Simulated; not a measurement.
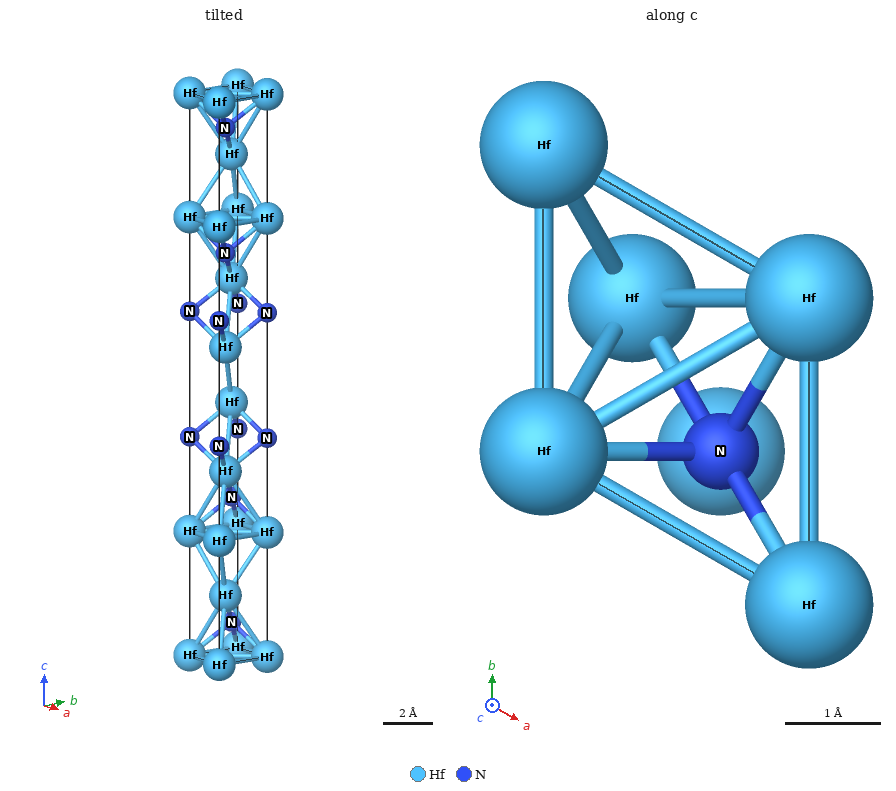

The image is a ball-and-stick drawing of a crystal, viewed slightly off an axis and along the c axis. The edges of the conventional unit cell are marked.

Hf3N2, space group R-3m (No. 166), a = 3.226 Å, b = 3.226 Å, c = 23.387 Å, α = 90.00°, β = 90.00°, γ = 120.00°. Provenance: a structure listed in the Materials Project. Earlier steps of the study may have refined or changed the cell and positions. It was run through an electronic-structure code as a DFT input.

This one geometry was computed with an electronic-structure code (DFT, plane waves, PAW) at three levels of theory: PBE, r2SCAN and PBEsol.

**Which level gives the highest pressure at this volume, and what does that say about its equilibrium volume?**

Highest: PBE (0.0 GPa), which points to the largest equilibrium volume. Lowest, with the smallest volume: PBEsol (-6.9 GPa). Levels within 0.5 GPa of each other can't be told apart.

**How does the band gap change with the level of theory?**

All levels give a metal.

**Collect the results in a table.**

| level | cutoff (eV) | k-mesh of the run's cell | gap (eV) | pressure (GPa) |
| --- | --- | --- | --- | --- |
| PBE | 420 | 12×12×12 | metal | 0.0 |
| r2SCAN | 500 | 12×12×12 | metal | -3.0 |
| PBEsol | 420 | 12×12×12 | metal | -6.9 |

Gaps are taken on the k-mesh, the band path or extra points of each run.

Wall-clock times with 5 atoms in the input: PBEsol single point, 3.7 min; PBE single point, 3.8 min; r2SCAN single point, 6 min. They ran on one thread of Intel Xeon Platinum 8259CL (Skylake/Cascade Lake). Each time covers all that its run computed. The hosts were shared with other jobs. The program was a development build.
